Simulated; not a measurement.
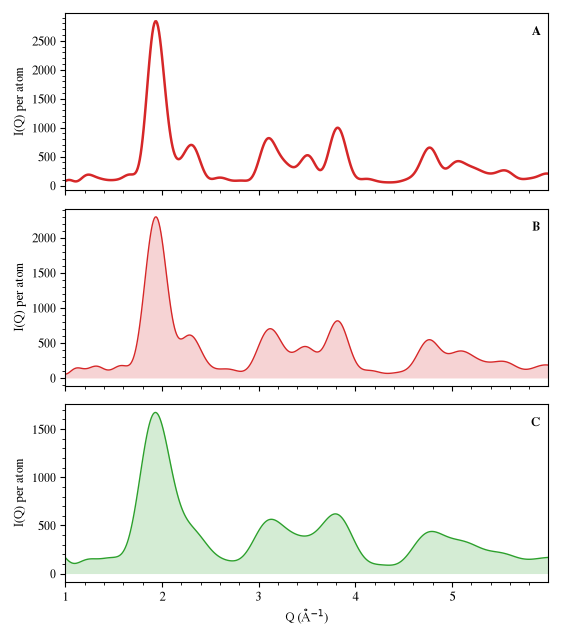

X-ray scattering of spheres cut from the crystal structure of AgIO4 (I4_1/a, a = 5.434 Å, b = 5.434 Å, c = 12.161 Å, α = 90.00°, β = 90.00°, γ = 90.00°), calculated atom by atom with the Debye equation (B = 0.5 Å², no relaxation of the surface). It is based on a calculation's input based on an entry of the Crystallography Open Database (the cell may be rescaled by a few per cent).

The spheres are 20, 28 and 36 Å across. Which curve is which?

curve A: 36 Å (1634 atoms); curve B: 28 Å (770 atoms); curve C: 20 Å (276 atoms). Peak widths go roughly as 2π/D, so the largest sphere has the sharpest peaks.

Index the main peaks of the largest sphere.

Q ≈ 1.94 Å⁻¹: 112; Q ≈ 2.30 Å⁻¹: 200; Q ≈ 3.10 Å⁻¹: 204; Q ≈ 3.50 Å⁻¹: 116; Q ≈ 3.82 Å⁻¹: 312/132 + 224; Q ≈ 4.77 Å⁻¹: 208 + 316/136.

Time and hardware: the calculation behind this (12 atoms in its input) needed 7.1 min (wall time) on 2 threads of Arm Neoverse V1. The host was shared, and the program was a development build.
